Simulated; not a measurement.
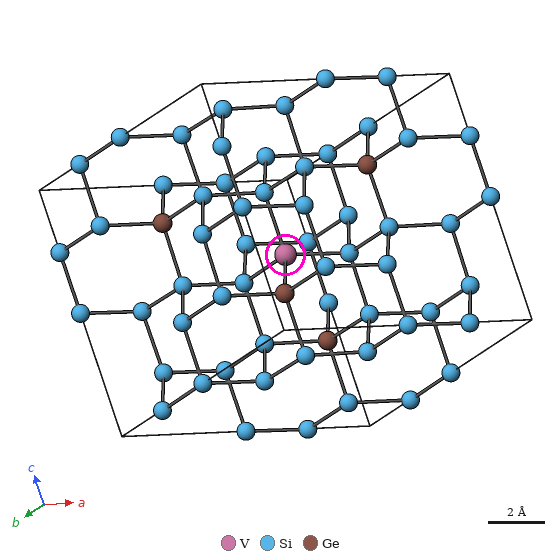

Ball-and-stick representation of a periodic structure, projected from a general direction. The outline marks the supercell. The host is Si7Ge, in a cell of 32 sites, and the cell carries a charge of -1. A ring marks the defect's site.

Question: What defect is present?

Answer: Vanadium on a silicon site (a substitutional impurity). It is bonded to three Si and one Ge in a tetrahedral arrangement (about 2.4 Å to Si, 2.4 Å to Ge).

Computational set-up: DFT PBE, scalar-relativistic, plane waves, PAW, an energy cutoff of 420 eV, k-grid 3×3×3, Gaussian smearing of 0.02 eV, collinear spins.

Question: Is there a net spin in the supercell?

Answer: Yes, a net moment of 2.0 μB per cell in this solution.

The atoms were relaxed in the host's cell with DFT PBE, scalar-relativistic, plane waves, PAW.

Cost: the PBE relaxation behind this (32 atoms in its input) took 2 min of wall time on 4 threads of Arm Neoverse V1, with a peak memory of 2.2 GiB. The machine was shared, and the program was a development build.
